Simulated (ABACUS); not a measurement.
## Geometry relaxation, with input and output: PbTe (part 1 of 2)

System: PbTe (Fm-3m, 2 atoms in the cell).
Method: Kohn-Sham DFT of a periodic cell, LDA-PW92, PseudoDojo NC SR 0.4.1 LDA stringent, no spin polarisation (ABACUS 3.10.1).

The structure derives from an entry of the Crystallography Open Database.

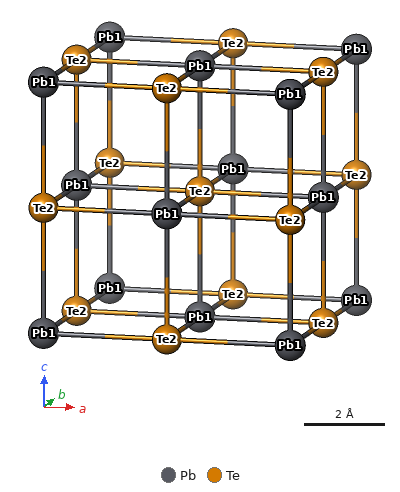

Fig. 1: The structure as given in the input (ball-and-stick view of the cell 4 times as large as that of the calculation, set on its symmetry axes, seen slightly off an axis; atoms are numbered from 1 in the order of the input).

**Input file**
```
INPUT_PARAMETERS
suffix              TePb
calculation         cell-relax
basis_type          pw
pseudo_dir          ./
latname             fcc
symmetry            1
dft_functional      LDA_X+LDA_C_PW
ecutwfc             103
pseudo_rcut         10
nspin               1
nbands              28
ks_solver           dav
smearing_method     fd
smearing_sigma      0.00367493
scf_thr             1e-08
scf_nmax            100
mixing_type         broyden
mixing_beta         0.7
cal_force           1
cal_stress          1
relax_nmax          60
force_thr_ev        0.005
relax_method        cg
out_stru            1
stress_thr          1
kpar                4
```

**File STRU**
```
ATOMIC_SPECIES
Pb 207.2000 Pb.upf
Te 127.6000 Te.upf

LATTICE_CONSTANT
12.2114102173

ATOMIC_POSITIONS
Direct

Pb
0.0
1
0.0000000000 0.0000000000 0.0000000000 1 1 1

Te
0.0
1
0.5000000000 0.5000000000 0.5000000000 1 1 1
```

**File KPT**
```
K_POINTS
0
Gamma
6 6 6 0 0 0
```

Hardware: 4 threads of Intel Xeon (Sapphire Rapids), 16 GiB of memory available, shared host.

Run as:
```bash
OMP_NUM_THREADS=1 mpirun -np 4 abacus > log
```

**The program's output**
```
ABACUS v3.10.1

               Atomic-orbital Based Ab-initio Computation at UStc

 ------------------------------------------------------------------------------------

 READING GENERAL INFORMATION
                           global_out_dir = OUT.TePb/
                           global_in_card = INPUT
                               pseudo_dir = ./
                              orbital_dir =
                                    DSIZE = 4
                                    GSIZE = 1

 READING UNITCELL INFORMATION
                                    ntype = 2
                  lattice constant (Bohr) = 12.2114
              lattice constant (Angstrom) = 6.462

 READING ATOM TYPE 1
                               atom label = Pb
                      L=0, number of zeta = 1
                      L=1, number of zeta = 1
                      L=2, number of zeta = 1
             number of atom for this type = 1

 READING ATOM TYPE 2
                               atom label = Te
                      L=0, number of zeta = 1
                      L=1, number of zeta = 1
                      L=2, number of zeta = 1
             number of atom for this type = 1

                        TOTAL ATOM NUMBER = 2
DIRECT COORDINATES
    atom                   x                   y                   z     mag                  vx                  vy                  vz
taud_Pb1            0.0000000000        0.0000000000        0.0000000000  0.0000        0.0000000000        0.0000000000        0.0000000000
taud_Te1            0.5000000000        0.5000000000        0.5000000000  0.0000        0.0000000000        0.0000000000        0.0000000000

                          Volume (Bohr^3) = 455.237
                             Volume (A^3) = 67.4591

 Lattice vectors: (Cartesian coordinate: in unit of a_0)
                 -0.5                  +0                +0.5
                   +0                +0.5                +0.5
                 -0.5                +0.5                  +0
 Reciprocal vectors: (Cartesian coordinate: in unit of 2 pi/a_0)
                   -1                  -1                  +1
                   +1                  +1                  +1
                   -1                  +1                  -1
 The esolver type has been set to : ksdft_pw

                PAO radial cut off (Bohr) = 10

 Read in pseudopotential file is Pb.upf
                     pseudopotential type = NC
          exchange-correlation functional = SLAPWNOGXNOGC
                 nonlocal core correction = 1
                        valence electrons = 22
                                     lmax = 2
                           number of zeta = 5
                     number of projectors = 6
                           L of projector = 0
                           L of projector = 0
                           L of projector = 1
                           L of projector = 1
                           L of projector = 2
                           L of projector = 2
 XC functional updated to : LDA_X+LDA_C_PW
          exchange-correlation functional = LDA_X+LDA_C_PW
                PAO radial cut off (Bohr) = 10

 Read in pseudopotential file is Te.upf
                     pseudopotential type = NC
          exchange-correlation functional = SLAPWNOGXNOGC
                 nonlocal core correction = 1
                        valence electrons = 24
                                     lmax = 2
                           number of zeta = 5
                     number of projectors = 6
                           L of projector = 0
                           L of projector = 0
                           L of projector = 1
                           L of projector = 1
                           L of projector = 2
                           L of projector = 2
 XC functional updated to : LDA_X+LDA_C_PW
          exchange-correlation functional = LDA_X+LDA_C_PW
     initial pseudo atomic orbital number = 26

 SETUP THE ELECTRONS NUMBER
            electron number of element Pb = 22
      total electron number of element Pb = 22
            electron number of element Te = 24
      total electron number of element Te = 24
            AUTOSET number of electrons:  = 46
                           occupied bands = 23
                                   NBANDS = 28
                                   NLOCAL = 18

%%%%%%%%%%%%%%%%%%%%%%%%%%%%%%%%%%%%%%%%%%%%%%%%%%%%%%%%%%%%%%%%%%%%%%%%%%%%%%%%%%%%%%%%%%%%%%%%%%%%%%%%%%
 Warning: the number of valence electrons in pseudopotential > 4 for Pb: [Xe] 4f14 5d10 6s2 6p2
 Warning: the number of valence electrons in pseudopotential > 6 for Te: [Kr] 4d10 5s2 5p4
 Pseudopotentials with additional electrons can yield (more) accurate outcomes, but may be less efficient.
 If you're confident that your chosen pseudopotential is appropriate, you can safely ignore this warning.
%%%%%%%%%%%%%%%%%%%%%%%%%%%%%%%%%%%%%%%%%%%%%%%%%%%%%%%%%%%%%%%%%%%%%%%%%%%%%%%%%%%%%%%%%%%%%%%%%%%%%%%%%%

 SETUP THE PLANE WAVE BASIS
 energy cutoff for charge/potential (unit:Ry) = 412
            fft grid for charge/potential = [ 60, 60, 60 ]
                        fft grid division = [ 1, 1, 1 ]
        big fft grid for charge/potential = [ 60, 60, 60 ]
                                     nbxx = 216000
                                     nrxx = 216000

 SETUP PLANE WAVES FOR CHARGE/POTENTIAL
                    number of plane waves = 64431
                         number of sticks = 2107

 PARALLEL PW FOR CHARGE/POTENTIAL
     PROC   COLUMNS(POT)             PW
        1           2107          64431
 --------------- sum -------------------
        1           2107          64431
                            number of |g| = 522
                                  max |g| = 1556
                                  min |g| = 0

----------- Double Check Mixing Parameters Begin ------------
mixing_type: broyden
mixing_beta: 0.7
mixing_gg0: 1
mixing_gg0_min: 0.1
mixing_ndim: 8
----------- Double Check Mixing Parameters End ------------

 LATTICE VECTORS: (CARTESIAN COORDINATE: IN UNIT OF A0)
                 -0.5                  +0                +0.5
                   +0                +0.5                +0.5
                 -0.5                +0.5                  +0
                       right hand lattice = 1
                                   NORM_A = 0.707107
                                   NORM_B = 0.707107
                                   NORM_C = 0.707107
                           ALPHA (DEGREE) = 60
                           BETA  (DEGREE) = 60
                           GAMMA (DEGREE) = 60

 The lattice vectors have been changed (STRU_SIMPLE.cif)

(for optimal symmetric configuration:)
                             BRAVAIS TYPE = 3
                     BRAVAIS LATTICE NAME = 03. Cubic F (face-centered)
                                    ibrav = 3
                                    IBRAV = 3
                                  BRAVAIS = FACE CENTERED CUBIC
                       LATTICE CONSTANT A = 1
Original cell was already a primitive cell.
                        ROTATION MATRICES = 48
              PURE POINT GROUP OPERATIONS = 48
                   SPACE GROUP OPERATIONS = 48
                              POINT GROUP = O_h
               POINT GROUP IN SPACE GROUP = O_h

 SETUP K-POINTS
                                    nspin = 1
                   Input type of k points = Monkhorst-Pack(Gamma)
                                   nkstot = 216
                       right hand lattice = 1
(for reciprocal lattice: )
                             BRAVAIS TYPE = 2
                     BRAVAIS LATTICE NAME = 02. Cubic I (body-centered)
                                    ibrav = 2
                       right hand lattice = 1
(for k-lattice: )
                             BRAVAIS TYPE = 2
                     BRAVAIS LATTICE NAME = 02. Cubic I (body-centered)
                                    ibrav = 2
                       right hand lattice = 1
                        ROTATION MATRICES = 48
                               nkstot_ibz = 16
K-POINTS REDUCTION ACCORDING TO SYMMETRY
     IBZ    DIRECT_X    DIRECT_Y    DIRECT_Z  WEIGHT  ibz2bz
       1  0.00000000  0.00000000  0.00000000  0.0046       0
       2  0.16666667  0.16666667  0.16666667  0.0370       1
       3  0.33333333  0.33333333  0.33333333  0.0370       2
       4  0.50000000  0.50000000  0.50000000  0.0185       3
       5  0.16666667  0.16666667  0.00000000  0.0278       7
       6  0.33333333  0.33333333  0.16666667  0.1111       8
       7  0.50000000  0.50000000  0.33333333  0.1111       9
       8  0.50000000  0.33333333  0.33333333  0.1111      10
       9  0.33333333  0.16666667  0.16666667  0.0556      11
      10  0.33333333  0.33333333  0.00000000  0.0278      14
      11  0.50000000  0.50000000  0.16666667  0.1111      15
      12 -0.33333333  0.33333333  0.33333333  0.0556      16
      13  0.50000000  0.50000000  0.00000000  0.0139      21
      14  0.50000000  0.33333333  0.16666667  0.1111      51
      15  0.50000000  0.33333333 -0.33333333  0.1111      52
      16  0.50000000  0.33333333 -0.16666667  0.0556      58

                               nkstot now = 16
[... K-POINTS DIRECT COORDINATES: 16 rows ...]

           k-point number in this process = 4
       minimum distributed K point number = 4
[... stars of the k points ...]

[... K-POINTS CARTESIAN COORDINATES: 4 rows ...]

[... K-POINTS DIRECT COORDINATES: 4 rows ...]

 SETUP PLANE WAVES FOR WAVE FUNCTIONS
     energy cutoff for wavefunc (unit:Ry) = 103
              fft grid for wave functions = [ 60, 60, 60 ]
                    number of plane waves = 9185
                         number of sticks = 583

 PARALLEL PW FOR WAVE FUNCTIONS
     PROC   COLUMNS(POT)             PW
        1            583           9185
 --------------- sum -------------------
        1            583           9185

 SETUP NONLOCAL PSEUDOPOTENTIALS IN PLANE WAVE BASIS
 Pb non-local projectors:
 projector 1 L=0
 projector 2 L=0
 projector 3 L=1
 projector 4 L=1
 projector 5 L=2
 projector 6 L=2
 Te non-local projectors:
 projector 1 L=0
 projector 2 L=0
 projector 3 L=1
 projector 4 L=1
 projector 5 L=2
 projector 6 L=2
      TOTAL NUMBER OF NONLOCAL PROJECTORS = 36

 Init Non-Local PseudoPotential table :
 Init Non-Local-Pseudopotential done.

                                     npwx = 8050

 Make real space PAO into reciprocal space.
       max mesh points in Pseudopotential = 1001
     dq(describe PAO in reciprocal space) = 0.01
                                    max q = 2037

 number of pseudo atomic orbitals for Pb is 5
WARNING: norm of atomic wavefunction # 5 of atomic type Pb is 0.99959, renormalized

 number of pseudo atomic orbitals for Te is 5
WARNING: norm of atomic wavefunction # 5 of atomic type Te is 0.999978, renormalized

 -------------------------------------------
 STEP OF RELAXATION : 1
 -------------------------------------------
                                 init_chg = atomic

 PW ALGORITHM --------------- ION=   1  ELEC=   1--------------------------------

 Notice: Threshold on eigenvalues was too large.
 hsover_error=0.46 > DRHO=0.03112
 Origin diag ethr = 0.01
 New diag ethr = 6.76522e-05

 Density error is 0.0306572805807
                          Error Threshold = 6.7652180348e-05
----------------------------------------------------------
     Energy           Rydberg                 eV
----------------------------------------------------------
 E_KohnSham     -981.4006711746      -13352.6411489983
 E_Harris       -980.9402927960      -13346.3773798135
 E_Fermi        0.7721352468         10.5054389831
----------------------------------------------------------

 PW ALGORITHM --------------- ION=   1  ELEC=   2--------------------------------

 Density error is 0.00335917900548
                          Error Threshold = 6.66462621319e-05
----------------------------------------------------------
     Energy           Rydberg                 eV
----------------------------------------------------------
 E_KohnSham     -981.4078804986      -13352.7392368843
 E_Harris       -982.0210928345      -13361.0824187355
 E_Fermi        0.7770464401         10.5722591956
----------------------------------------------------------

 PW ALGORITHM --------------- ION=   1  ELEC=   3--------------------------------

 Density error is 0.000191076087289
                          Error Threshold = 7.30256305539e-06
----------------------------------------------------------
     Energy           Rydberg                 eV
----------------------------------------------------------
 E_KohnSham     -981.4086910978      -13352.7502656517
 E_Harris       -981.3436860347      -13351.8658263947
 E_Fermi        0.7753533391         10.5492233750
----------------------------------------------------------

 PW ALGORITHM --------------- ION=   1  ELEC=   4--------------------------------

 Density error is 4.80377277551e-06
                          Error Threshold = 4.15382798454e-07
----------------------------------------------------------
     Energy           Rydberg                 eV
----------------------------------------------------------
 E_KohnSham     -981.4087187762      -13352.7506422363
 E_Harris       -981.4215113462      -13352.9246940797
 E_Fermi        0.7757326799         10.5543845712
----------------------------------------------------------

 PW ALGORITHM --------------- ION=   1  ELEC=   5--------------------------------

 Density error is 2.19735155734e-07
                          Error Threshold = 1.04429842946e-08
----------------------------------------------------------
     Energy           Rydberg                 eV
----------------------------------------------------------
 E_KohnSham     -981.4087199851      -13352.7506586834
 E_Harris       -981.4015712534      -13352.6533951988
 E_Fermi        0.7757301555         10.5543502256
----------------------------------------------------------

 PW ALGORITHM --------------- ION=   1  ELEC=   6--------------------------------

 Density error is 1.1969262355e-08
                          Error Threshold = 4.77685121161e-10
----------------------------------------------------------
     Energy           Rydberg                 eV
----------------------------------------------------------
 E_KohnSham     -981.4087200248      -13352.7506592238
 E_Harris       -981.4085733245      -13352.7486632633
 E_Fermi        0.7757625548         10.5547910405
----------------------------------------------------------

 PW ALGORITHM --------------- ION=   1  ELEC=   7--------------------------------
```
